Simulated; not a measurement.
# Si: what the fields show

```xyz
32
Lattice="1.9160 -3.3185 0.0000 22.9915 13.2741 0.0000 0.0000 0.0000 6.3418" Properties=species:S:1:pos:R:3 pbc="T T T"
Si    3.8320    2.2124    0.4001
Si   16.2857    7.1902    0.4001
Si    6.7059    3.8717    0.4001
Si   19.1596    8.8495    0.4001
Si   21.0756   12.1680    0.4001
Si   10.5378    3.8717    0.4001
Si   12.4538    7.1902    0.4001
Si    1.9160   -1.1061    0.4001
Si   16.2855    9.4025    3.5710
Si    5.7478    1.1061    3.5710
Si   19.1595   11.0617    3.5710
Si    8.6217    2.7654    3.5710
Si   10.5377    6.0839    3.5710
Si   22.9914   11.0617    3.5710
Si    1.9159    1.1061    3.5710
Si   14.3696    6.0839    3.5710
Si    3.8320    2.2124    2.7708
Si   16.2857    7.1902    2.7708
Si    6.7059    3.8717    2.7708
Si   19.1596    8.8495    2.7708
Si   21.0756   12.1680    2.7708
Si   10.5378    3.8717    2.7708
Si   12.4538    7.1902    2.7708
Si    1.9160   -1.1061    2.7708
Si   16.2855    9.4025    5.9417
Si    5.7478    1.1061    5.9417
Si   19.1595   11.0617    5.9417
Si    8.6217    2.7654    5.9417
Si   10.5377    6.0839    5.9417
Si   22.9914   11.0617    5.9417
Si    1.9159    1.1061    5.9417
Si   14.3696    6.0839    5.9417
```

Space group Cmcm; a cell that goes back to a database of computed crystals (as listed there, or changed since), not necessarily the ambient phase; not relaxed (largest force 0.4 eV/Å).

Computed with DFT r2SCAN, scalar-relativistic, plane waves, PAW.

The density is the valence pseudo-density of a PAW calculation; it isn't the true density close to the nuclei.

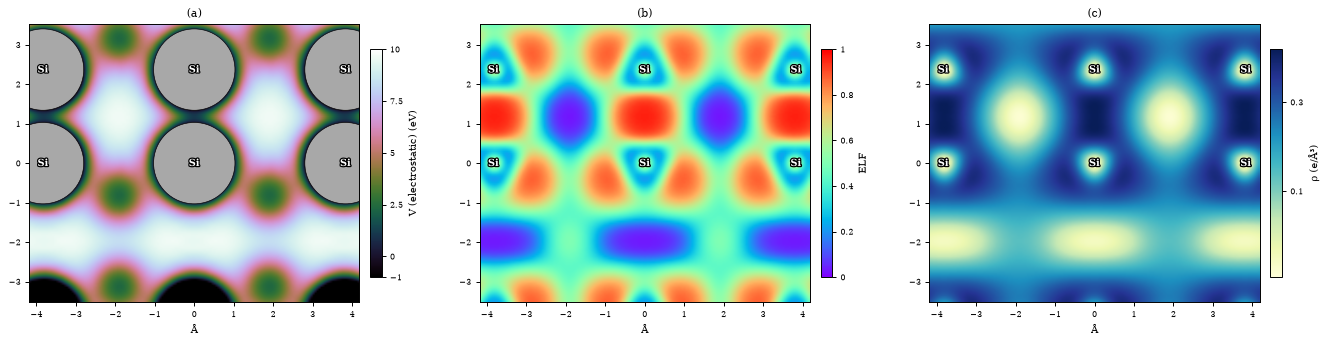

Figure 1. (a) electrostatic potential energy of an electron; (b) electron localisation function; (c) valence electron density on the (010) plane of the conventional cell. Grey discs cover the atomic cores in the potential map.

> Describe what can be read from this map.

- The section cuts through Si sites.
- Si–Si (2.37 Å): the density is about 0.57 e/Å³ at the midpoint; the ELF peaks at about 0.95 between the atoms.
- Between the atoms the lowest density in this plane is 0.04 e/Å³.
- Outside the cores the potential energy rises away from the atoms and is highest about 2.1 Å from the nearest atoms; its zero is arbitrary.

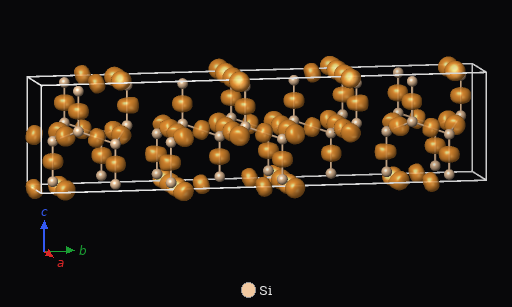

Figure 2. Isosurface of the ELF at 0.85 (orange), seen slightly off an axis. Only the valence region is drawn (cores and ρ < 0.01 e/Å³ removed). Sticks mark near contacts.

> Where are the electrons localised?

At this value the surface marks out 60 regions between bonded Si–Si atoms, counted in one cell of 32 atoms. Regions shared between cells count once.


Si–Si (2.35 Å): the ELF peaks at about 0.95 between the atoms.

> Does the calculation give a band gap?

It is gapless in this calculation (a metal or semimetal).

Timing: the r2SCAN single point behind this (16 atoms in its input) took 10 s of wall time on 2 threads of AMD EPYC 9R45 (Zen 5), with a peak memory of 1.4 GiB. Launch command: `dft run input.yaml --threads 2 --pin off --max-ram 5120MiB --backend cpu --events-out ev --progress --plain --runs-dir out`. The host was shared, so the time is rough. The program was a development build.
